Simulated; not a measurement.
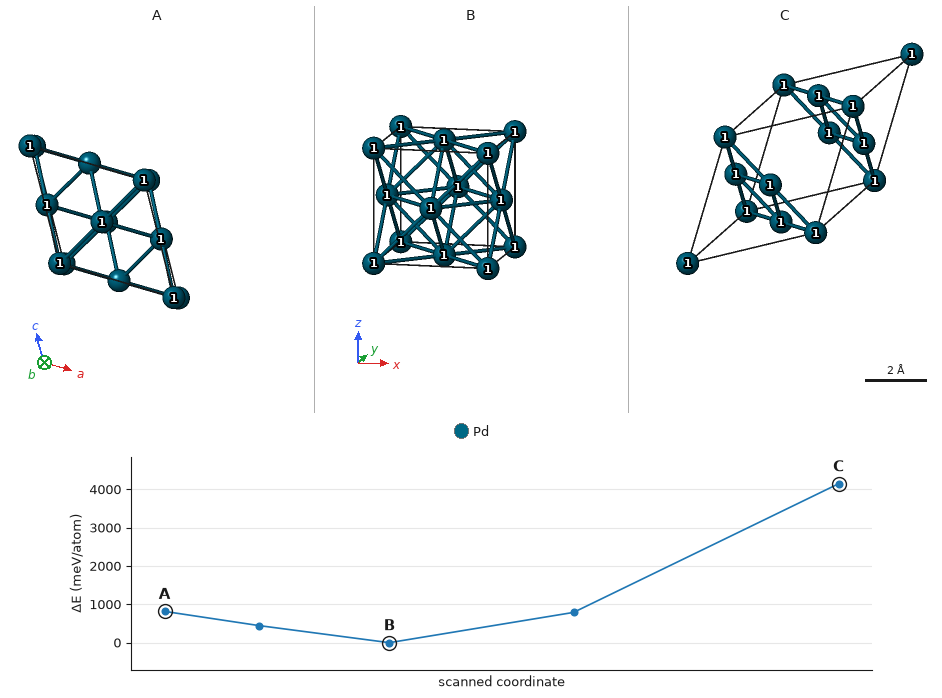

Frames of a one-coordinate scan of solid Pd (Fm-3m). x, y and z are the Cartesian axes of the input. Style: ball-and-stick. Shown: the conventional cell (4 times the calculation's cell), slightly off an axis. Lengths and directions refer to the drawn axes.

Method: DFT PBE, scalar-relativistic, plane waves, PAW. Set-up: plane-wave cutoff 420 eV; k-point mesh 24 × 24 × 24; occupations gaussian; smearing width 0.15 eV; no spin polarisation. Energies (free energies at the smearing named) are counted from the cell as listed in its source, which wasn't relaxed.

Q: What is being scanned?

A: The ratio of the cell's length along [111] to its lengths across, counted as 1 for the reference, is changed at fixed volume (a trigonal path), with the atoms kept at their fractional coordinates. In the frames the relative ratio is 0.50 (A), 1.00 (B), 2.00 (C). The lowest computed point lies at the relative ratio 1.00 (0 meV/atom). The unrelaxed reference is under a pressure of 7.7 GPa. The distortion takes the space group from Fm-3m to R-3m, except for Pm-3m at 0.50. At the relative ratio 2.00 the cell of the drawing goes a 3.890 → 4.366 Å, b 3.890 → 4.366 Å, c 3.890 → 4.366 Å, α 90.0° → 60.0°, β 90.0° → 60.0°, γ 90.0° → 60.0°.

Time and hardware: 5 of the runs behind this (PBE single point) took 4 to 16 s of wall time each (median 13 s), on one thread of Arm Neoverse V1. Launch command: `dft run input.yaml --threads 1 --pin off --max-ram 2560MiB --backend cpu --events-out ev --progress --plain --runs-dir out`. The hosts were shared, so the times are rough. The program was a development build.
